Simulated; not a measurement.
## Ni$_{3}$S$_{4}$: geometry relaxation (part 2 of 2)

Ni$_{3}$S$_{4}$ (Fd-3m, 14 atoms in the cell); DFT PBE, scalar-relativistic, plane waves, PAW, no spin polarisation; cutoff 420 eV, 8×8×8 k-mesh, Gaussian smearing of 0.1 eV. The structure derives from an entry of the Crystallography Open Database.

Geometry of the input (Å; fractional positions):
```
0.0000  4.5825  4.5825
4.5825  0.0000  4.5825
4.5825  4.5825  0.0000
Ni 0.7500  0.7500  0.7500
Ni 0.5000  0.5000  0.5000
Ni 0.1250  0.1250  0.1250
Ni 0.6250  0.1250  0.1250
Ni 0.1250  0.1250  0.6250
Ni 0.1250  0.6250  0.1250
S  0.8831  0.8831  0.8831
S  0.8993  0.3669  0.3669
S  0.8831  0.8831  0.3507
S  0.3669  0.8993  0.3669
S  0.3507  0.8831  0.8831
S  0.3669  0.3669  0.3669
S  0.8831  0.3507  0.8831
S  0.3669  0.3669  0.8993
```

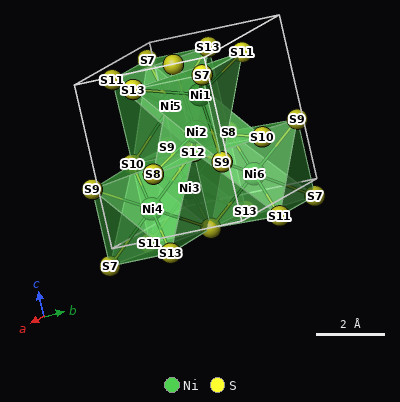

Fig. 1: The geometry at step 2 of the log (polyhedral view of the cell of the calculation, seen slightly off an axis; polyhedra are completed across the faces of the cell; atoms are numbered from 1 in the order of the input).

### Output, continued
```
  k-point 0: bands = ["-91.9021", "-91.9017", "-91.9017", "-91.9017", "-91.3000", "-91.3000", "-52.3129", "-52.3129", "-52.3129", "-52.3129", "-52.3129", "-52.3101", "-52.3101", "-52.3101", "-52.2760", "-52.2681", "-52.2681", "-52.2681", "-51.7103", "-51.7103", "-51.7103", "-51.7102", "-51.7102", "-51.7102", "-3.8321", "-1.6450", "-1.2762", "-1.2762", "-1.2762", "-0.9468", "-0.9468", "-0.9468", "4.0102", "4.6840", "4.6840", "4.6840", "5.1318", "5.6914", "5.6914", "7.3230", "7.3230", "7.4752", "7.4752", "7.4752", "7.8296", "7.8296", "7.8296", "8.1118", "8.1118", "8.1118", "9.0274", "9.0274", "9.4690", "9.5476", "9.5476", "9.5476", "9.6253", "9.6253", "9.6253", "9.9758", "9.9758", "9.9918", "9.9918", "9.9918", "9.9981", "9.9981", "9.9981", "10.1856", "10.1856", "10.1856", "10.4387", "10.4387", "10.4387", "10.4704", "10.4704", "13.0205", "13.0205", "13.0205", "13.6832", "13.6832", "13.6832", "14.0369", "14.0369", "14.0369", "14.1577", "14.1577", "16.2299", "16.2299", "16.2299", "17.3257", "17.8487", "17.9896", "17.9896", "17.9896"]
  k-point 1: bands = ["-91.9021", "-91.9017", "-91.9017", "-91.9017", "-91.3000", "-91.3000", "-52.3129", "-52.3129", "-52.3129", "-52.3128", "-52.3128", "-52.3102", "-52.3102", "-52.3101", "-52.2758", "-52.2683", "-52.2681", "-52.2681", "-51.7103", "-51.7103", "-51.7103", "-51.7102", "-51.7102", "-51.7102", "-3.7747", "-1.7051", "-1.3671", "-1.2724", "-1.2724", "-0.9604", "-0.9604", "-0.9431", "4.1243", "4.7569", "4.7569", "4.8301", "5.2174", "5.7409", "5.7409", "7.2870", "7.2870", "7.4273", "7.4850", "7.4850", "7.7862", "7.7862", "7.8066", "7.9922", "8.1068", "8.1068", "8.8387", "8.8387", "9.3151", "9.5158", "9.5158", "9.5824", "9.6111", "9.6717", "9.6717", "9.8035", "9.8035", "9.9589", "9.9981", "10.0007", "10.0007", "10.1567", "10.1567", "10.2725", "10.2725", "10.2980", "10.3632", "10.3632", "10.4820", "10.6288", "10.6288", "12.7827", "12.9402", "12.9402", "13.5738", "13.5743", "13.5743", "13.7961", "13.9666", "13.9666", "14.0743", "14.0743", "16.3782", "16.4020", "16.4020", "17.5868", "18.0079", "18.1127", "18.2788", "18.2788"]
  k-point 2: bands = ["-91.9020", "-91.9017", "-91.9017", "-91.9017", "-91.3000", "-91.3000", "-52.3129", "-52.3129", "-52.3129", "-52.3125", "-52.3125", "-52.3105", "-52.3105", "-52.3101", "-52.2752", "-52.2689", "-52.2681", "-52.2681", "-51.7103", "-51.7103", "-51.7103", "-51.7102", "-51.7102", "-51.7102", "-3.6081", "-1.9731", "-1.4369", "-1.2611", "-1.2611", "-0.9952", "-0.9952", "-0.9758", "4.4075", "4.9588", "4.9588", "5.1832", "5.4791", "5.8680", "5.8680", "7.1528", "7.1528", "7.2923", "7.5124", "7.5124", "7.6900", "7.7131", "7.7131", "7.7555", "8.0128", "8.0128", "8.5451", "8.5451", "8.9258", "9.5076", "9.5084", "9.5084", "9.5381", "9.5381", "9.7680", "9.8257", "9.8257", "9.9800", "9.9981", "10.0337", "10.0337", "10.1582", "10.1582", "10.2514", "10.2514", "10.4068", "10.6387", "10.6447", "10.6447", "10.8399", "10.8399", "12.2845", "12.7285", "12.7285", "13.2112", "13.2112", "13.2463", "13.3135", "13.7352", "13.7352", "14.0729", "14.0729", "16.7181", "16.8654", "16.8654", "17.9421", "18.2338", "18.5895", "18.7953", "18.7953"]
  k-point 28: bands = ["-91.9019", "-91.9019", "-91.9017", "-91.9017", "-91.3000", "-91.3000", "-52.3128", "-52.3128", "-52.3122", "-52.3122", "-52.3115", "-52.3115", "-52.3108", "-52.3108", "-52.2721", "-52.2721", "-52.2682", "-52.2682", "-51.7103", "-51.7103", "-51.7103", "-51.7103", "-51.7102", "-51.7102", "-2.6898", "-2.6898", "-1.9002", "-1.9002", "-0.9807", "-0.9807", "-0.9532", "-0.9532", "5.6514", "5.6514", "5.6631", "5.6631", "6.4161", "6.4161", "6.5010", "6.5010", "6.6142", "6.6142", "7.0973", "7.0973", "7.4009", "7.4009", "7.6283", "7.6283", "7.7576", "7.7576", "8.2898", "8.2898", "8.9293", "8.9293", "8.9905", "8.9905", "9.7339", "9.7339", "9.7360", "9.7360", "9.9485", "9.9485", "10.0301", "10.0301", "10.0566", "10.0566", "10.2816", "10.2816", "10.5908", "10.5908", "10.7116", "10.7116", "11.2182", "11.2182", "11.4503", "11.4503", "11.7407", "11.7407", "12.5887", "12.5887", "12.8678", "12.8678", "13.1640", "13.1640", "13.7102", "13.7102", "18.7223", "18.7223", "19.0045", "19.0045", "19.7287", "19.7287", "19.7488", "19.7488"]
--- Relaxed structure (3 steps of the walk, 3 accepted, 0 SCFs on fresh bases) ---
  F+E_penalty+E_count = -42259.48320990 eV   max|allowed force component| = 3.399e-5 eV/Å
  atoms:
    - { symbol: Ni, position: [0.75, 0.75, 0.75] }
    - { symbol: Ni, position: [0.5, 0.5, 0.5] }
    - { symbol: Ni, position: [0.125, 0.125, 0.125] }
    - { symbol: Ni, position: [0.6249999999999999, 0.125, 0.125] }
    - { symbol: Ni, position: [0.125, 0.125, 0.6249999999999999] }
    - { symbol: Ni, position: [0.125, 0.6249999999999999, 0.125] }
    - { symbol: S, position: [0.8828561259762644, 0.8828561259762644, 0.8828561259762644] }
    - { symbol: S, position: [0.8985683779287935, 0.3671438740237355, 0.3671438740237355] }
    - { symbol: S, position: [0.8828561259762644, 0.8828561259762644, 0.3514316220712064] }
    - { symbol: S, position: [0.3671438740237355, 0.8985683779287935, 0.3671438740237355] }
    - { symbol: S, position: [0.3514316220712064, 0.8828561259762644, 0.8828561259762644] }
    - { symbol: S, position: [0.3671438740237355, 0.3671438740237355, 0.3671438740237355] }
    - { symbol: S, position: [0.8828561259762644, 0.3514316220712064, 0.8828561259762644] }
    - { symbol: S, position: [0.3671438740237355, 0.3671438740237355, 0.8985683779287935] }
```

### Trajectory as extended XYZ (Å, eV, eV/Å), 3 frames, from step=1 to step=3
```
14
Lattice="0.0000 4.5825 4.5825 4.5825 0.0000 4.5825 4.5825 4.5825 0.0000" Properties=species:S:1:pos:R:3:forces:R:3 step=1 energy=-42259.48184
Ni    6.8738    6.8738    6.8738    0.0000   0.0000   0.0000
Ni    4.5825    4.5825    4.5825    0.0000   0.0000   0.0000
Ni    1.1456    1.1456    1.1456    0.0000   0.0000   0.0000
Ni    1.1456    3.4369    3.4369    0.0000   0.0000   0.0000
Ni    3.4369    3.4369    1.1456    0.0000   0.0000   0.0000
Ni    3.4369    1.1456    3.4369    0.0000   0.0000   0.0000
S     8.0936    8.0936    8.0936   -0.0527  -0.0527  -0.0527
S     3.3627    5.8024    5.8024    0.0527  -0.0527  -0.0527
S     5.6540    5.6540    8.0936    0.0527   0.0527  -0.0527
S     5.8024    3.3627    5.8024   -0.0527   0.0527  -0.0527
S     8.0936    5.6540    5.6540   -0.0527   0.0527   0.0527
S     3.3627    3.3627    3.3627    0.0527   0.0527   0.0527
S     5.6540    8.0936    5.6540    0.0527  -0.0527   0.0527
S     5.8024    5.8024    3.3627   -0.0527  -0.0527   0.0527
14
Lattice="0.0000 4.5825 4.5825 4.5825 0.0000 4.5825 4.5825 4.5825 0.0000" Properties=species:S:1:pos:R:3:forces:R:3 step=2 energy=-42259.48301
Ni    6.8738    6.8738    6.8738    0.0000   0.0000   0.0000
Ni    4.5825    4.5825    4.5825    0.0000   0.0000   0.0000
Ni    1.1456    1.1456    1.1456    0.0000   0.0000   0.0000
Ni    1.1456    3.4369    3.4369    0.0000   0.0000   0.0000
Ni    3.4369    3.4369    1.1456    0.0000   0.0000   0.0000
Ni    3.4369    1.1456    3.4369    0.0000   0.0000   0.0000
S     8.0923    8.0923    8.0923   -0.0199  -0.0199  -0.0199
S     3.3641    5.8010    5.8010    0.0199  -0.0199  -0.0199
S     5.6554    5.6554    8.0923    0.0199   0.0199  -0.0199
S     5.8010    3.3641    5.8010   -0.0199   0.0199  -0.0199
S     8.0923    5.6554    5.6554   -0.0199   0.0199   0.0199
S     3.3641    3.3641    3.3641    0.0199   0.0199   0.0199
S     5.6554    8.0923    5.6554    0.0199  -0.0199   0.0199
S     5.8010    5.8010    3.3641   -0.0199  -0.0199   0.0199
14
Lattice="0.0000 4.5825 4.5825 4.5825 0.0000 4.5825 4.5825 4.5825 0.0000" Properties=species:S:1:pos:R:3:forces:R:3 step=3 energy=-42259.48321
Ni    6.8738    6.8738    6.8738    0.0000   0.0000   0.0000
Ni    4.5825    4.5825    4.5825    0.0000   0.0000   0.0000
Ni    1.1456    1.1456    1.1456    0.0000   0.0000   0.0000
Ni    1.1456    3.4369    3.4369    0.0000   0.0000   0.0000
Ni    3.4369    3.4369    1.1456    0.0000   0.0000   0.0000
Ni    3.4369    1.1456    3.4369    0.0000   0.0000   0.0000
S     8.0915    8.0915    8.0915    0.0000   0.0000   0.0000
S     3.3649    5.8002    5.8002    0.0000   0.0000   0.0000
S     5.6562    5.6562    8.0915    0.0000   0.0000   0.0000
S     5.8002    3.3649    5.8002    0.0000   0.0000   0.0000
S     8.0915    5.6562    5.6562    0.0000   0.0000   0.0000
S     3.3649    3.3649    3.3649    0.0000   0.0000   0.0000
S     5.6562    8.0915    5.6562    0.0000   0.0000   0.0000
S     5.8002    5.8002    3.3649    0.0000   0.0000   0.0000
```

### Key numbers

| quantity | value |
| --- | --- |
| outcome | converged |
| space group (tolerance 0.01 Å) | Fd-3m (227) |
| electrons treated | 156 |
| free energy | −42259.4832 eV |
| Fermi energy | 12.507 eV |
| gap on the k-point mesh | none (metallic) |
| pressure | 13.74 GPa |
| final volume | 192.46 Å³ |
| largest force (length of the vector) at the end | under 0.001 eV/Å |
| final cell | a = 6.481 Å, b = 6.481 Å, c = 6.481 Å, α = 60.00°, β = 60.00°, γ = 60.00° |
| wall time | 27 s (CPU time 1.7 min) |
| peak memory | 0.94 GiB |

### Remarks

The program warns: the SCF threshold is looser than advised for the printed stress. The run has no spin polarisation, so a magnetic state may lie lower. The cell is under a pressure of 13.7 GPa at this level, so it is not at its volume of zero pressure.
